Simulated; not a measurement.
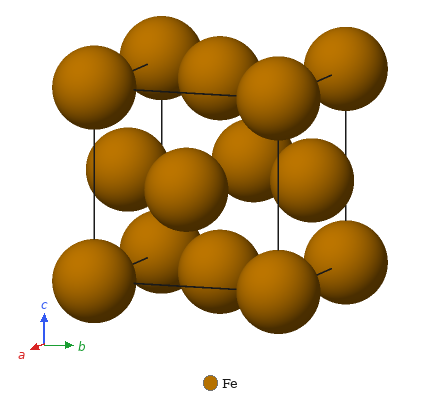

Fe (Fm-3m, No. 225): the input geometry of a calculation.

```
Fe
1.0
     3.47500    0.00000    0.00000
     0.00000    3.47500    0.00000
     0.00000    0.00000    3.47500
Fe
4
Direct
  0.00000 0.00000 0.00000
  0.00000 0.50000 0.50000
  0.50000 0.00000 0.50000
  0.50000 0.50000 0.00000
```

What will an iDPC-like image along [110] show? Simulated as the projected potential of neutral atoms (B = 0.5 Å²) blurred by a 0.94 Å probe, the thin-sample limit of integrated differential phase contrast. A slight drift was added.

The columns repeat on a centred rectangular net of 2.46 × 3.48 Å (plane group c2mm). All columns are alike (Fe). The shortest distance between visible columns is 2.13 Å in projection. Along the beam the structure repeats every 2.46 Å.

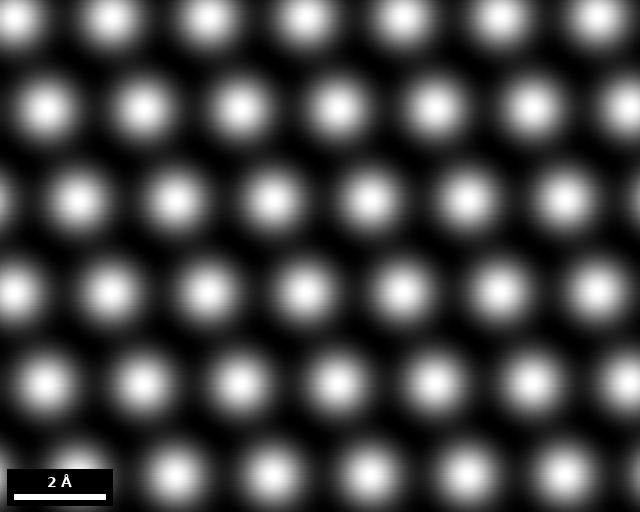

The simulated image.

The run behind this (2 atoms in its input) took 18 s of wall time on 2 threads (processor not recorded). The program was a development build.
